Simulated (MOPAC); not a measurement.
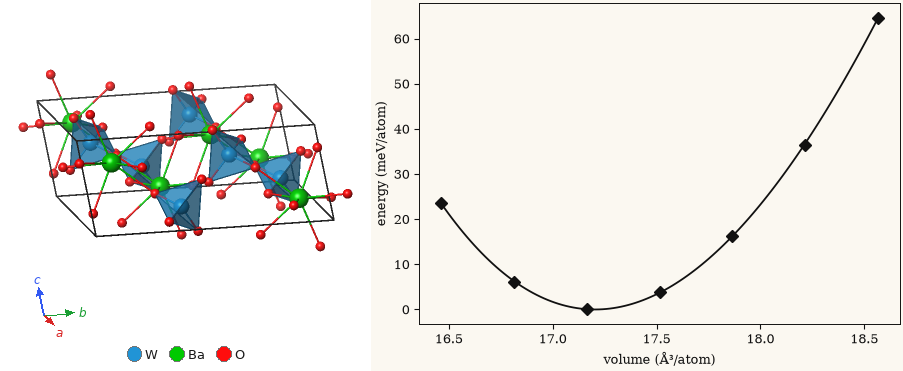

Energy against volume for BaWO₄, space group C2/c (No. 15). The conventional cell is drawn beside the plot.

A third-order Birch–Murnaghan fit gives V0 = 17.20 Å³/atom, B0 = 219 GPa and B′ = 4.2. The energy is 23.52 meV/atom at volume 16.46 Å³/atom and 64.58 meV/atom at 18.57 Å³/atom; the lowest computed point is at volume 17.16 Å³/atom (0.02 meV/atom), and no other minimum shows.

Calculation (MOPAC 23.2.5): tight-binding or semiempirical theory, no spin polarisation; energies at scaled volumes of the given cell, shape and fractions fixed, counted from the fit's minimum, third-order Birch-Murnaghan fit. Level: PM7.

k mesh 1×1×1; occupations none; potentials the method's own minimal valence basis; program settings supercell 2,2,2.

Cell as given: a = 7.551 Å, b = 7.551 Å, c = 5.708 Å, α = 112.19°, β = 112.19°, γ = 114.92°; 12 atoms.

Note: gamma point supercell; the atomic fractions, and in a volume scan the shape, are frozen while scaling, which makes layered, chain and framework solids too stiff.

Cost: 8 timed runs behind this needed 4.1 to 30 s of wall time each (median 4.3 s), on one thread of Intel Xeon 6975P-C (Granite Rapids). Launch command: `mopac BaWO4.mop`. The hosts were shared with other jobs.
